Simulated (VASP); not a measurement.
## Run report: GeSe, geometry relaxation (part 4 of 4)

GeSe (8 atoms in the cell); Kohn-Sham DFT of a periodic cell, LDA, VASP PAW LDA potentials, recommended, no spin polarisation (VASP 6.6.1); cutoff 600 eV, 4×8×6 k-mesh, Gaussian smearing of 0.03 eV. The structure derives from an entry of the Crystallography Open Database.

Geometry of the input (Å; fractional positions):
```
10.6070  0.0000  0.0000
0.0000  3.8319  -0.0000
0.0000  -0.0000  4.2062
Ge 0.1183  0.7500  0.8963
Ge 0.6183  0.7500  0.6037
Ge 0.3817  0.2500  0.3963
Ge 0.8817  0.2500  0.1037
Se 0.8562  0.7500  0.5065
Se 0.3562  0.7500  0.9935
Se 0.6438  0.2500  0.0065
Se 0.1438  0.2500  0.4935
```

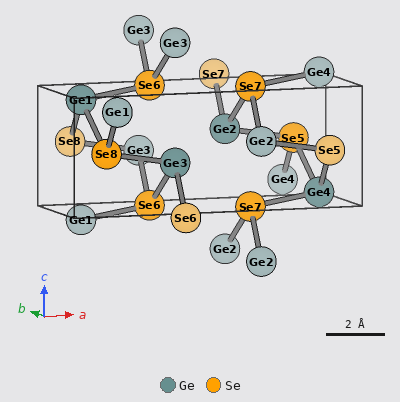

Fig. 1: The structure as given in the input (ball-and-stick view of the cell of the calculation, seen slightly off an axis; neighbours outside the cell are drawn fainter; atoms are numbered from 1 in the order of the input). An atom can appear more than once, as a periodic image.

**Results in brief**

```json
{"quantity": "outcome", "value": "converged"}
{"quantity": "space group (tolerance 0.01 Å)", "value": "Pnma (62)"}
{"quantity": "electrons treated", "value": "80"}
{"quantity": "free energy", "value": "−39.1762 eV"}
{"quantity": "gap on the k-point mesh", "value": "0.28 eV"}
{"quantity": "pressure", "value": "−0.01 GPa"}
{"quantity": "final volume", "value": "171.13 Å³"}
{"quantity": "largest force (length of the vector) at the end", "value": "0.004 eV/Å"}
{"quantity": "final cell", "value": "a = 10.619 Å, b = 3.834 Å, c = 4.203 Å, α = 90.00°, β = 90.00°, γ = 90.00°"}
{"quantity": "hardware", "value": "2 threads of Intel Xeon (Granite Rapids), 64 GiB of memory available, shared host"}
{"quantity": "wall time", "value": "12 min (CPU time 25 min)"}
{"quantity": "peak memory", "value": "0.56 GiB"}
```
